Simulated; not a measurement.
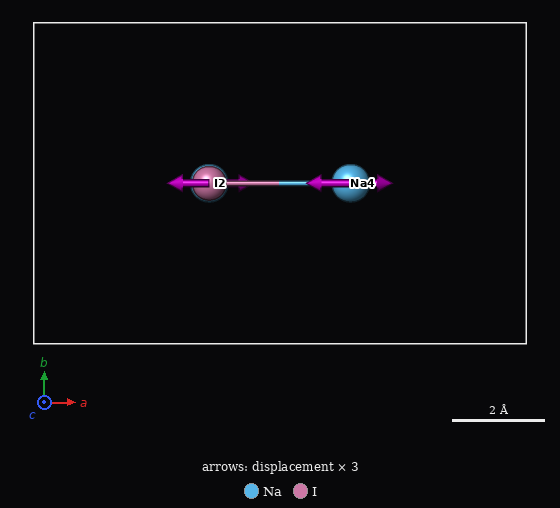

This is a relaxation of a wire of composition NaI. The starting structure is drawn; purple arrows show the displacements (the part carried along by the change of the cell is left out), magnified 3 times.

The picture is a ball-and-stick view of the cell of the calculation, with the vacuum cut short, seen along the c axis.

Case: ladder chain of atoms.

Level of theory: DFT PBE, scalar-relativistic, plane waves, PAW. Settings: plane-wave cutoff 420 eV; k-point mesh 1 × 1 × 11; occupations gaussian; smearing width 0.05 eV; collinear spin; cell relaxed at fixed a, b, alpha, beta, gamma; force threshold 0.01 eV/Å; at most 45 steps.

> Describe the change and its energy.

The largest moves relative to the structure's centre, 0.33 Å, are those of Na atoms. Largest moves by element: Na 0.33 Å, I 0.31 Å. Along the periodic axis the drawn cell goes c 5.875 → 5.856 Å (−0.3 %). Near-neighbour distances that change, for instance: I–Na 2.938 → 2.998 Å, I–Na 3.085 → 3.065 Å. Among the angles between lasting bonds that change: I–Na–I 180.0° → 155.3°, Na–I–Na 180.0° → 155.3°, I–Na–I 90.0° → 102.4°. The energy falls by 0.135 eV per cell of the calculation in 4 accepted moves (5 points after the start). Largest force component: 0.26 eV/Å at the start, 0.0054 eV/Å at the end. The SCF was repeated once at an unchanged geometry on a basis and grid sized afresh for the cell, which shifted the energy by less than 0.05 meV per cell of the calculation at most. The program noted that the starting moments weren't kept. The run took 74 s on 2 threads of Arm Neoverse V1 (shared host), peak memory 0.9 GiB.
